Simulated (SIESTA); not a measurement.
## Ti3Sn: 7 runs along one coordinate

System: Ti3Sn (Pm-3m, 4 atoms in the cell).
Method: Kohn-Sham DFT of a periodic cell, PBEsol, PseudoDojo 0.4 standard, converted to PSML, no spin polarisation (SIESTA 5.4.2).

The 7 runs differ only in the geometry, by an even scaling of the cell at fixed fractional positions. The structure derives from a Materials Project entry.

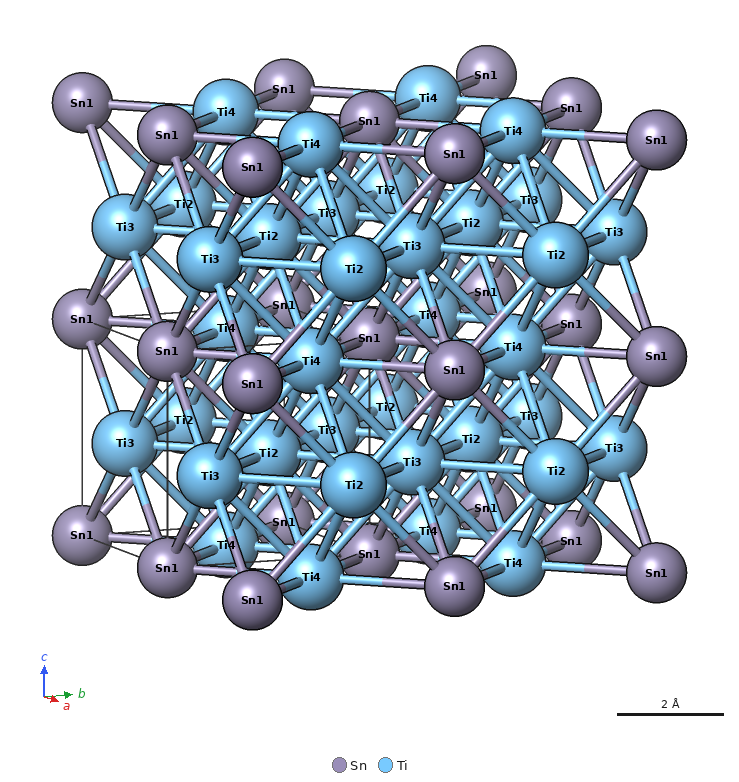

Figure 1. The structure of run 4 (ball-and-stick view of the cell of the calculation, repeated 2 × 2 × 2, seen slightly off an axis; atoms are numbered from 1 in the order of the input).

### Input of run 4
```
SystemName                      Ti3Sn
SystemLabel                     Ti3Sn
NumberOfSpecies                 2
NumberOfAtoms                   4
%block ChemicalSpeciesLabel
  1  50 Sn
  2  22 Ti
%endblock ChemicalSpeciesLabel

LatticeConstant                 1.0 Ang
%block LatticeVectors
     4.1569288900     0.0000000000     0.0000000000
     0.0000000000     4.1569288900     0.0000000000
     0.0000000000     0.0000000000     4.1569288900
%endblock LatticeVectors
AtomicCoordinatesFormat         Fractional
%block AtomicCoordinatesAndAtomicSpecies
     0.0000000000     0.0000000000     0.0000000000  1  Sn
     0.0000000000     0.5000000000     0.5000000000  2  Ti
     0.5000000000     0.0000000000     0.5000000000  2  Ti
     0.5000000000     0.5000000000     0.0000000000  2  Ti
%endblock AtomicCoordinatesAndAtomicSpecies

%block kgrid.MonkhorstPack
    7   0   0  0.0
    0   7   0  0.0
    0   0   7  0.0
%endblock kgrid.MonkhorstPack
XC.Functional                   GGA
XC.Authors                      PBEsol
PAO.BasisSize                   DZP
PAO.EnergyShift                 0.003 Ry
Mesh.Cutoff                     800 Ry
OccupationFunction              FD
ElectronicTemperature           0.05 eV
MaxSCFIterations                120
SCF.MustConverge                false
SCF.Mixer.Method                Pulay
SCF.Mixer.Weight                0.25
SCF.Mixer.History               8
SCF.DM.Tolerance                5.0e-05
SCF.H.Tolerance                 1.0e-03 eV
WriteForces                     true
Charge.Mulliken                 end
Charge.Hirshfeld                end
Charge.Voronoi                  end
SaveRho                         true
SaveElectrostaticPotential      true
%block PAO.Basis
  Sn 4
  n=5 0 2
    6.406 0.000
  n=5 1 2
    8.599 0.000
  n=4 2 2
    3.767 0.000
  n=5 2 1
    8.599
  Ti 5
  n=3 0 2
    3.151 0.000
  n=4 0 2
    8.703 0.000
  n=3 1 2
    3.568 0.000
  n=4 1 1
    8.703
  n=3 2 2
    6.267 0.000
%endblock PAO.Basis
```

Command:
```bash
siesta Ti3Sn.fdf > Ti3Sn.out 2>&1
```

Lattice vectors (Å) and fractional positions of run 4:
```
   4.156929    0.000000    0.000000
   0.000000    4.156929    0.000000
   0.000000    0.000000    4.156929
Sn  0.000000  0.000000  0.000000
Ti  0.000000  0.500000  0.500000
Ti  0.500000  0.000000  0.500000
Ti  0.500000  0.500000  0.000000
```

Run 5 has the same physical settings and fractional positions; its lattice vectors (Å) are:
```
   4.184459    0.000000    0.000000
   0.000000    4.184459    0.000000
   0.000000    0.000000    4.184459
```

### Results, with one run withheld

```csv
run,volume per atom (Å³),"free energy per atom, from the lowest run given (meV)",pressure (GPa)
1,16.881,8.74,4.85
2,17.240,1.33,1.86
3,17.599,0.00,−0.68
4,17.958,4.27,−3.06
5,18.317,?,?
6,18.676,27.46,−7.12
7,19.035,45.36,−8.86
```

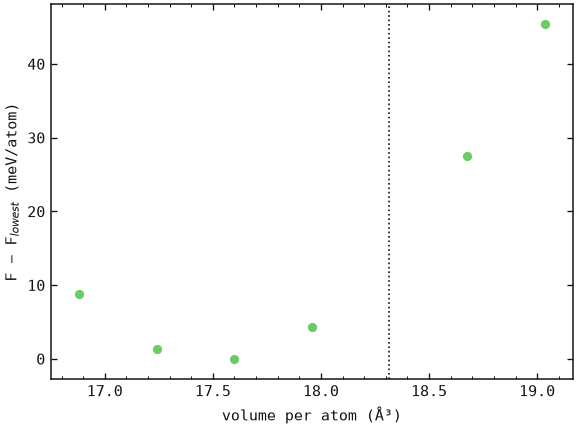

Figure 2. Free energy per atom of the runs given; the dotted line marks run 5.

What should run 5 give?

A cubic polynomial in V^(−2/3) (the Birch–Murnaghan form), fitted to the 6 runs given, misses them by at most 0.03 meV per atom. With x = V^(−2/3) − 0.14629 Å⁻², it reads F = 2.792 − 2889.9 x + 6.9483e+05 x² − 10069 x³ (meV per atom). At run 5 it gives 13.59 meV per atom, and the run itself gives 13.54. The slope of the fit gives a pressure −dF/dV of −5.20 GPa there, and the run prints −5.22 GPa. The fit has its minimum at 17.498 Å³ per atom, where V d²F/dV² gives 124 GPa: the bulk modulus at this level, since symmetry fixes the shape and the positions.

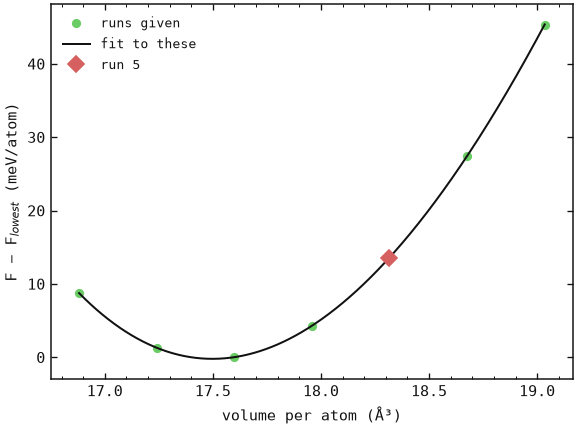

Figure 3. The fit and the withheld run.

### Some lines of the output (run 5)
```
[...]
outcell: Cell volume (Ang**3)        :     73.2686
stepf: Fermi-Dirac step function
siesta: Etot    =     -6979.380052
siesta: FreeEng =     -6979.408069
        iscf     Eharris(eV)        E_KS(eV)     FreeEng(eV)     dDmax    Ef(eV) dHmax(eV)
siesta: E_KS(eV) =            -6980.8913
siesta: E_KS - E_eggbox =     -6980.8913
siesta: Etot    =     -6980.891329
siesta: FreeEng =     -6980.935464
siesta:         Fermi =      -6.450121
siesta: Cell volume =         73.268611 Ang**3
    Orbital volume contribution        =           5.977094 eV
```

Notes: Points of doubt noted for this run: mulliken charges of long orbitals. With a small basis of atomic orbitals these values can differ much from converged plane-wave results.

Run times: 7 timed runs behind this (PBEsol single point; inputs of 4 atoms) took 2.3 to 2.8 min of wall time each (median 2.5 min), on one thread of Arm Neoverse V2. The hosts were shared with other jobs.
